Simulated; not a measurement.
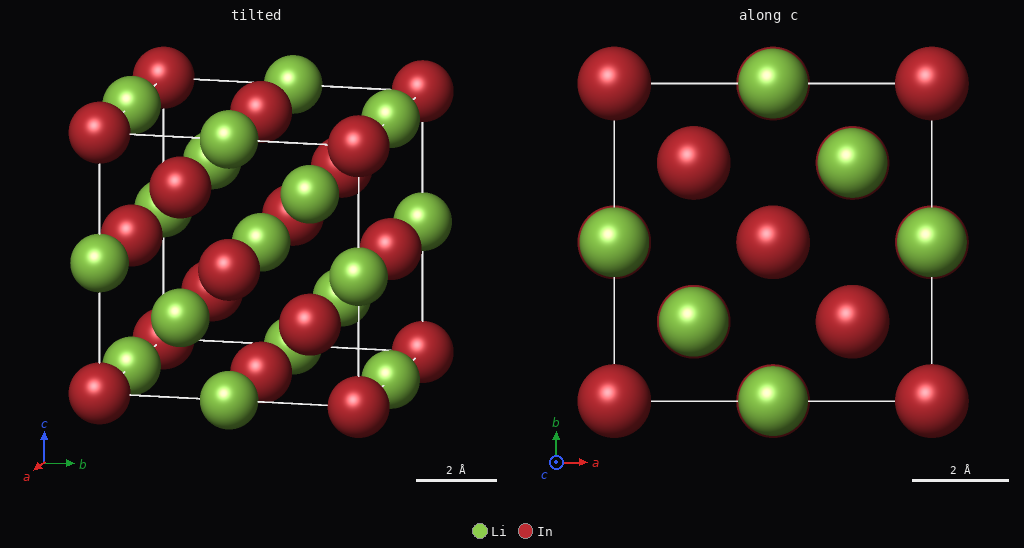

Structure drawing (spheres-only), viewed slightly off an axis and along the c axis. Lines trace the edges of the conventional unit cell.

The formula is LiIn. The space group is Fd-3m (No. 227); the lattice is face-centred cubic. One cell contains 8 Li, 8 In, 16 atoms in all. The coordination shell of Li holds four Li and four In in a cubic arrangement (about 2.9 Å to Li, 2.9 Å to In). Each In atom has four Li and four In in a cubic arrangement (about 2.9 Å to Li, 2.9 Å to In) around it.

The model was built from a structure as deposited in the Crystallography Open Database. The cell was then strained or its atoms displaced on purpose. The program was used for an electronic-structure calculation on it.

At this level of theory the cell isn't at rest (compressed, at 4 GPa), so its distances can differ from those at equilibrium, the more so the softer the solid.

The PBE single point behind this (4 atoms in its input) needed 7.2 s of wall time on one thread (processor not recorded). The program was a development build.
